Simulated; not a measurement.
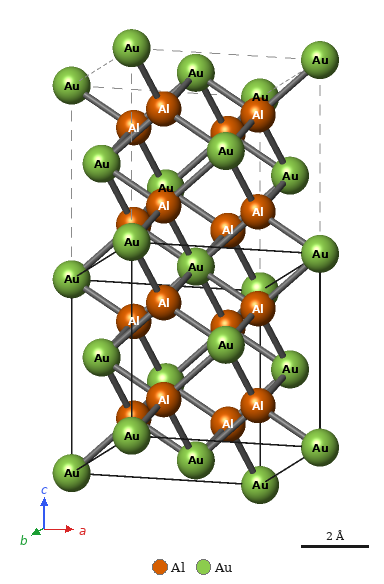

Structure drawing (ball-and-stick), viewed from a general direction. One conventional unit cell is drawn solid; the view covers 1×1×2 cells.

Characterise what is shown.

- The solid is Al2Au.
- Space group Fm-3m (No. 225), lattice face-centred cubic.
- This arrangement goes by the name fluorite (CaF₂ type).
- Content of the cell: 8 Al, 4 Au (Z = 4).
- The neighbours of Al are four Au in a tetrahedral arrangement at about 2.6 Å. Around each Au lie eight Al in a cubic arrangement at about 2.6 Å.
- The bonds build a three-dimensional framework.

The model was built from a structure as deposited in the Crystallography Open Database. The cell was then strained or its atoms displaced on purpose. An electronic-structure calculation with the program was run on it.

At this level of theory the run's own cell isn't at rest (compressed, at 5 GPa), so its distances can differ from those at equilibrium, the more so the softer the solid.

The PBE single point behind this (3 atoms in its input) took 7.9 s of wall time on one thread (processor not recorded). Launch command: `dft run input.yaml --threads 1 --pin off --max-ram 1331MiB --backend cpu --events-out ev --progress --plain --runs-dir out`. The program was a development build.
